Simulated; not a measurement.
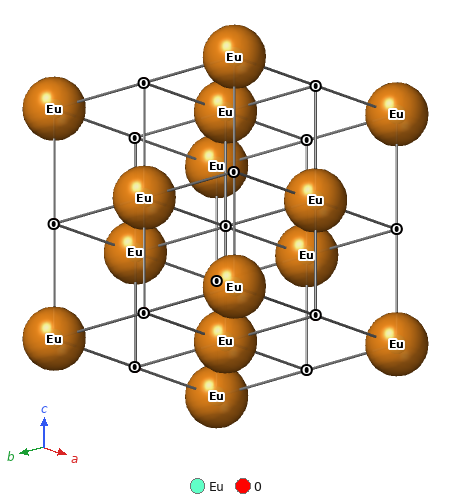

Figure 1: EuO. Isosurfaces of the magnetisation density (up minus down) at +1 (orange) and −1 e/Å³ (purple), seen at an oblique angle. Sticks mark near contacts.

Space group Fm-3m; computed pressure about −8 GPa in this cell; no Hubbard U on the f states and no spin–orbit coupling; spin-polarised.

Theory: Kohn-Sham DFT of a periodic cell, PBE, built-in PAW.

Core electrons are frozen (PAW), and the valence fields are smoothed inside the atomic spheres.

```
Eu O
1.0
     5.24479    0.00000    0.00000
     0.00000    5.24479    0.00000
     0.00000    0.00000    5.24479
Eu O
4 4
Direct
  0.00000 0.00000 0.00000
  0.50000 0.50000 0.00000
  0.50000 0.00000 0.50000
  0.00000 0.50000 0.50000
  0.50000 0.00000 0.00000
  0.00000 0.50000 0.00000
  0.00000 0.00000 0.50000
  0.50000 0.50000 0.50000
```

### Where is the spin, and how is it ordered?

The largest spin moments sit on Eu: +6.7 μB (×4) in one cell of 8 atoms, with smaller moments on other sites: O (up to −0.08 μB): parallel main moments, as the calculation's own cell holds one site of this kind. The cell of the calculation (2 atoms) carries 7.0 μB of net spin moment. Only one sign reaches the isovalue.

Time and hardware: a run of the PBE single point behind this (2 atoms in its input) took 4.9 s on one thread of Intel Xeon at 2.3 GHz, with a peak memory of 0.39 GiB. Launch command: `dft run input.yaml --threads 1 --pin off --max-ram 3584MiB --backend cpu --events-out ev --progress --plain --runs-dir out`. The host was shared with other jobs. The program was a development build.
